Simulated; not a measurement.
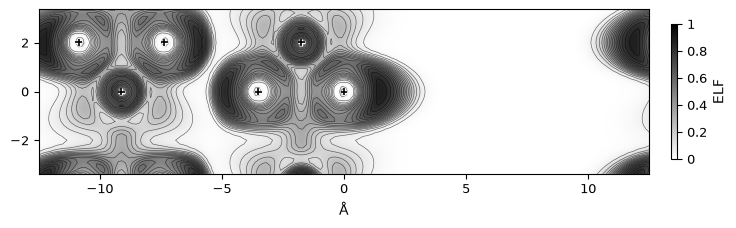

The ELF on a plane through atoms (crosses mark nuclei in the plane).

Method: Kohn-Sham DFT of a periodic cell, PBE, built-in PAW.

Candidates:
A. Te2Mo, a = 3.49 Å, b = 3.49 Å, c = 24.30 Å, α = 90.00°, β = 90.00°, γ = 120.00°. Space group P-3m1; a cell that goes back to a database of computed crystals (as listed there, or changed since), not necessarily the ambient phase; not relaxed (largest force 1.2 eV/Å); computed pressure about 4 GPa in this cell.
B. CdS, a = 5.54 Å, b = 5.54 Å, c = 5.54 Å, α = 90.00°, β = 90.00°, γ = 90.00°. Space group Fm-3m; a cell that goes back to a database of computed crystals (as listed there, or changed since), not necessarily the ambient phase.
C. Y, a = 3.60 Å, b = 3.60 Å, c = 25.82 Å, α = 90.00°, β = 90.00°, γ = 120.00°. Space group R-3m; a cell that goes back to a database of computed crystals (as listed there, or changed since), not necessarily the ambient phase.

**Which system is this?**

Candidate A: Te2Mo on the (110) plane of the conventional cell, which holds Te and Mo. Te–Mo (2.67 Å): the ELF is about 0.55 at the midpoint.

Timing: 3 timed runs behind this (PBE single point; inputs of 2 to 6 atoms) took 1.6 to 10 s of wall time each, on 1 to 2 threads of Arm Neoverse V2 or Intel Xeon at 2.3 GHz. The hosts were shared with other jobs. The program was a development build.
